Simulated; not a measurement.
# Single-point calculation, with input and output: WS2

WS2 (R3m, 3 atoms in the cell), computed with DFT, LDA, all-electron LAPW, scalar-relativistic; levels at fixed fractional wave vectors of a strained or displaced cell, no spin polarisation.

The structure derives from an entry of the Crystallography Open Database. It belongs to a series of runs on one base structure; here: under 15 GPa. Figures and captions count atoms from 1; the log counts them from 0 in places.

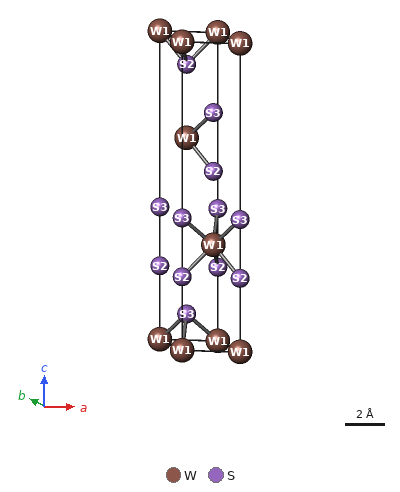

*The input geometry (ball-and-stick view of the cell 3 times as large as that of the calculation, set on its symmetry axes, seen slightly off an axis; atoms are numbered from 1 in the order of the input).*

Near neighbours in the crystal (not all of them lie inside the picture): W has 6 S at 2.35 to 2.36 Å; S has 3 W at 2.35 to 2.36 Å.

## Summary

| quantity | value |
| --- | --- |
| outcome | converged |
| space group (tolerance 0.01 Å) | R3m (160) |
| electrons in bands | 72 |
| free energy | −460610.3811 eV |
| Fermi energy | 18.732 eV |
| gap on the k-point mesh | 0.39 eV |
| pressure | 14.99 GPa |
| largest force (length of the vector) | 0.006 eV/Å |
| hardware | 1 thread of Arm Neoverse V1, 112 GiB of memory available, shared host |
| wall time | 2.2 min |
| peak memory | 0.49 GiB |

## Remarks

Spin–orbit coupling is left out, which matters for W. The cell is under a pressure of 15.0 GPa at this level, so it is not at its volume of zero pressure.

## Input file
```yaml
crystal:
  lattice:
    - [1.52312155105, 0.87937463751, 5.47246013458]
    - [-1.52312155105, 0.87937463751, 5.47246013458]
    - [0.0, -1.75874927502, 5.47246013458]
  atoms:
    - { symbol: W, position: [-0.000539923848, -0.000539923848, -0.000539923848] }
    - { symbol: S, position: [0.761255739501, 0.761255739501, 0.761255739501] }
    - { symbol: S, position: [0.570584184346, 0.570584184346, 0.570584184346] }
kpoints:
  mp_grid: { grid: [8, 8, 8] }
scf:
  occupations: { method: fixed }
  convergence: { dr2_threshold: 1.0e-10 }
hamiltonian:
  xc: lda
  pseudopotentials: { kind: all_electron, lapw: { basis_error: 0.0005 } }
output:
  forces: true
  stress: true
  eigenstates:
    kpoints:
      - [0.0, 0.0, 0.0]
      - [0.0, -0.179714027, 0.179714027]
      - [-0.179714027, 0.0, 0.179714027]
      - [-0.179714027, 0.179714027, 0.0]
      - [0.5, 0.5, 0.5]
      - [0.0, 0.0, 0.5]
      - [0.0, 0.5, 0.0]
      - [0.5, 0.0, 0.0]
      - [0.5, 0.0, 0.5]
      - [0.5, 0.5, 0.0]
      - [0.0, 0.5, 0.5]
  eigenvalues: true
```

Run as:
```bash
dft run input.yaml --threads 1 --pin off --max-ram 3072MiB --backend cpu --events-out ev --progress --plain --runs-dir out
```

## What the program printed
```
LAPW: plane waves up to 9.302 Å⁻¹, error target 5.0e-4 eV per atom; small_component_spin mean_spin; S in spheres of 1.015 Å, 14 of its electrons in bands, Dirac shells []; W in spheres of 1.337 Å, 44 of its electrons in bands, Dirac shells [] (how accurate: hamiltonian.pseudopotentials.lapw.basis_error, Limitations)
Engine: dft, aarch64-unknown-linux-gnu
Pseudopotentials: kind: all_electron
Pseudopotential: W, LAPW, valence charge 44, lapw/all_electron/scalar/gaussian/W, Koelling and Harmon's equation, gaussian nucleus
Pseudopotential: S, LAPW, valence charge 14, lapw/all_electron/scalar/gaussian/S, Koelling and Harmon's equation, gaussian nucleus
Functional definition: SPW92
  exchange = slater_x
  correlation = pw_c
davidson cushion auto → on  (no smearing: the cushion is to keep the highest requested band from converging to the state above it; pin scf.eigensolver.cushion to override)
Crystal: 3 atoms, lattice volume = 43.979 Å³
Basis set: ecut = 329.7002866918138 eV, 611 PW (Γ), FFT grids on a1−a3, a2−a3, a3, exchange–correlation at level 2
Bands: 44, of which v1, the nominal top of the filled ones, is band 36 counted from 1 (35 counted from 0)
Symmetry: 6 space group operations
Space group: R3m (ITA 160), of the structure as read, at distance tolerance 3.5e-5 Å
k-points: 65 of 512 (time reversal used)
Non-local potential: W, projectors of the file, none
Non-local potential: S, projectors of the file, none
Initial density: superposition of atomic densities (chi_scale 0.1, normalization cell, long waves kept (reshape's long-wave potential 0.04 eV rms))
Initial wavefunctions: plane waves of lowest kinetic energy (no species holds an atomic orbital)
Functional: x = slater, c = lda
iter 1 solved again at ethr=1.46e-3 eV; its pass at ethr=1.00e-1 eV (dr2=1.05e0 eV) is discarded
SCF iter   1: F=—  HF=-460610.822288 eV  |F-HF|=—  |Δ(HF+E_count)|=         —  Δρ=4.11e-2  dr2=1.06e0  ethr=1.46e-3  ⟨swp⟩=2.0  Hψ=18144  notcnv=0
preconditioner: auto → Resta (q_TF=auto, 2.962 Å⁻¹)  ε∞=3.2  [insulator: Δε(μ)=0.312 eV  Ē_g=21.592 eV  n_scr=22 (ndim 8)  ℏωp=31.7 eV  f_vac=0.014  ε∞_Penn≈3.2]
SCF iter   2: F=—  HF=-460610.472656 eV  |F-HF|=—  |Δ(HF+E_count)|=   3.50e-1  Δρ=1.96e-2  dr2=3.41e-1  ethr=1.46e-3  ⟨swp⟩=3.0  Hψ=8617  notcnv=0
SCF iter   3: F=—  HF=-460610.427185 eV  |F-HF|=—  |Δ(HF+E_count)|=   4.55e-2  Δρ=1.31e-2  dr2=1.27e-1  ethr=4.74e-4  ⟨swp⟩=3.0  Hψ=8672  notcnv=0
iter 4 solved again at ethr=1.11e-5 eV; its pass at ethr=1.76e-4 eV (dr2=8.01e-3 eV) is discarded
SCF iter   4: F=—  HF=-460610.382240 eV  |F-HF|=—  |Δ(HF+E_count)|=   4.49e-2  Δρ=4.30e-3  dr2=8.00e-3  ethr=1.11e-5  ⟨swp⟩=2.0  Hψ=14817  notcnv=0
SCF iter   5: F=—  HF=-460610.381334 eV  |F-HF|=—  |Δ(HF+E_count)|=         —  Δρ=8.09e-4  dr2=3.39e-4  ethr=1.11e-5  ⟨swp⟩=2.3  Hψ=8534  notcnv=0
the basis was enlarged: its passes take 304.1 KiB over the memory plan, 1 of 1 planned eigensolver slots
SCF iter   6: F=—  HF=-460610.381157 eV  |F-HF|=—  |Δ(HF+E_count)|=   1.76e-4  Δρ=3.30e-4  dr2=4.75e-5  ethr=4.71e-7  ⟨swp⟩=3.0  Hψ=8689  notcnv=0
SCF iter   7: F=—  HF=-460610.381140 eV  |F-HF|=—  |Δ(HF+E_count)|=   1.70e-5  Δρ=9.83e-5  dr2=4.47e-6  ethr=6.60e-8  ⟨swp⟩=2.7  Hψ=8560  notcnv=0
SCF iter   8: F=—  HF=-460610.381141 eV  |F-HF|=—  |Δ(HF+E_count)|=   5.88e-7  Δρ=2.79e-5  dr2=4.21e-7  ethr=6.21e-9  ⟨swp⟩=3.0  Hψ=8799  notcnv=0
SCF iter   9: F=—  HF=-460610.381141 eV  |F-HF|=—  |Δ(HF+E_count)|=   4.99e-8  Δρ=9.31e-6  dr2=1.02e-7  ethr=5.85e-10  ⟨swp⟩=3.0  Hψ=9264  notcnv=0
SCF iter  10: F=—  HF=-460610.381141 eV  |F-HF|=—  |Δ(HF+E_count)|=   2.66e-8  Δρ=3.43e-6  dr2=7.71e-9  ethr=1.41e-10  ⟨swp⟩=3.0  Hψ=8778  notcnv=0
SCF iter  11: F=—  HF=-460610.381141 eV  |F-HF|=—  |Δ(HF+E_count)|=  5.82e-10  Δρ=9.43e-7  dr2=6.99e-10  ethr=1.21e-11 (applied; sched 1.07e-11)  ⟨swp⟩=3.0  Hψ=8758  notcnv=0
SCF iter  12: F=—  HF=-460610.381141 eV  |F-HF|=—  |Δ(HF+E_count)|=  2.33e-10  Δρ=4.72e-7  dr2=2.20e-10  ethr=1.16e-11 (applied; sched 1.00e-12)  ⟨swp⟩=2.0  Hψ=8515  notcnv=0
SCF iter  13: F=-460610.381141 eV  HF=-460610.381141 eV  |F-HF|=2.33e-10  |Δ(HF+E_count)|=   1.11e-9  Δρ=1.52e-7  dr2=1.46e-11  ethr=1.16e-11 (applied; sched 1.00e-12)  ⟨swp⟩=2.0  Hψ=8515  notcnv=0
SCF 1 converged in 13 iterations: F = -460610.381141 eV  dr2 = 1.46e-11
```

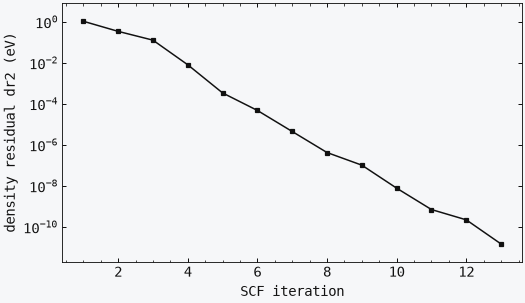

*Convergence of the self-consistent field: density residual dr2 against the SCF iteration.*

The residual falls at every step.

```
NSCF: frozen V_eff on 11 k-points
SCF converged after 13 iterations
Free energy (F): -460610.381141 eV
Harris-Foulkes:  -460610.381141 eV  (|F-HF|=2.33e-10)
Internal energy: -460610.381141 eV  (E = F + TS)
E sigma→0 (E₀):  -460610.381141 eV
Fermi energy:    18.731770 eV
--- Per-component energies (eV) ---
  E_band       = -7055.016769
  E_kinetic    = 513218.973988
  E_xc         = -9910.840182
  E_electrostatic = -963918.514947  (all electrons and nuclei)
  E_smearing   = -0.000000  (= −TS)
  E_closure    = 0.000000  (closes the sum)
  E_atoms      = -460585.883651  (free atoms, spherical and without spin; not in F)
  Σ components = -460610.381141   (vs F -460610.381141, Δ=0.00e0)
  Basis errors (estimates in eV, not in F): energy 2.1e-4 per atom: plane waves 1.9e-4 (1.1e-4 summed), levels above the bands 0.0e0, relativity 7.2e-9, radial functions 2.2e-5, core shells 5.7e-8; eigenvalues (radial functions only) 6.9e-7; not estimated: angular momenta, meshes, grids; target (lapw.basis_error) 5.0e-4; muffin-tin radii S 1.015 Å, W 1.337 Å
--- Forces (eV/Å), atoms counted from 1 ---
  atom   1  W      0.00000000     0.00000000     0.00085615
  atom   2  S      0.00000000     0.00000000    -0.00583860
  atom   3  S     -0.00000000    -0.00000000     0.00498201
  max |Σ_I F_I| component: 4.37e-7 eV/Å
--- Stress (GPa, compression-positive) ---
       15.007149       0.000000       0.000000
        0.000000      15.007149       0.000000
        0.000000       0.000000      14.967391
  P = ⅓ Tr σ = 14.9939 GPa (149.939 kbar)
--- Band table (eV; the first three rows and the last of 65) ---
  k-point 0: bands = ["-399.2578", "-399.2548", "-399.2548", "-214.8634", "-214.8634", "-214.8531", "-214.8531", "-214.8458", "-186.9731", "-186.9464", "-132.6741", "-132.6741", "-132.6521", "-132.6506", "-132.6506", "-132.6182", "-56.2327", "-20.6565", "-20.3274", "-20.3274", "-10.4793", "-10.4793", "-10.4725", "-10.4580", "-10.4571", "-10.4571", "-10.4437", "1.5036", "4.5456", "9.1880", "14.5875", "14.5875", "15.8501", "15.8501", "16.3783", "17.8758", "20.3238", "20.3238", "21.0598", "21.0598", "23.4753", "25.4450", "28.0245", "28.0245"]
  k-point 1: bands = ["-399.2578", "-399.2548", "-399.2548", "-214.8634", "-214.8634", "-214.8531", "-214.8531", "-214.8458", "-186.9731", "-186.9464", "-132.6741", "-132.6741", "-132.6521", "-132.6506", "-132.6506", "-132.6182", "-56.2280", "-20.6413", "-20.4089", "-20.3460", "-10.4796", "-10.4781", "-10.4701", "-10.4587", "-10.4575", "-10.4569", "-10.4466", "1.8154", "4.5919", "9.5739", "13.8968", "14.9008", "15.0564", "15.3799", "16.4346", "17.5092", "20.1479", "20.6387", "20.6760", "21.0010", "24.6773", "26.2247", "27.3389", "28.5387"]
  k-point 2: bands = ["-399.2578", "-399.2548", "-399.2548", "-214.8634", "-214.8634", "-214.8531", "-214.8531", "-214.8458", "-186.9731", "-186.9464", "-132.6741", "-132.6741", "-132.6521", "-132.6506", "-132.6506", "-132.6182", "-56.2167", "-20.6044", "-20.6014", "-20.3906", "-10.4804", "-10.4752", "-10.4644", "-10.4620", "-10.4597", "-10.4539", "-10.4522", "2.6646", "4.7278", "10.3993", "12.6052", "13.6865", "14.5227", "15.6997", "16.1091", "16.5401", "19.5220", "20.5194", "21.4622", "21.4913", "24.9117", "26.3298", "27.9071", "28.5338"]
  k-point 64: bands = ["-399.2578", "-399.2548", "-399.2548", "-214.8634", "-214.8634", "-214.8531", "-214.8531", "-214.8458", "-186.9731", "-186.9464", "-132.6741", "-132.6741", "-132.6521", "-132.6506", "-132.6506", "-132.6182", "-56.2327", "-20.6571", "-20.3274", "-20.3274", "-10.4793", "-10.4793", "-10.4725", "-10.4580", "-10.4571", "-10.4571", "-10.4437", "2.4285", "2.9035", "11.6837", "13.2666", "14.5114", "14.5114", "16.0133", "16.0133", "18.7318", "20.3589", "20.3589", "20.8301", "20.8301", "23.4952", "27.0057", "27.5296", "27.5296"]
```
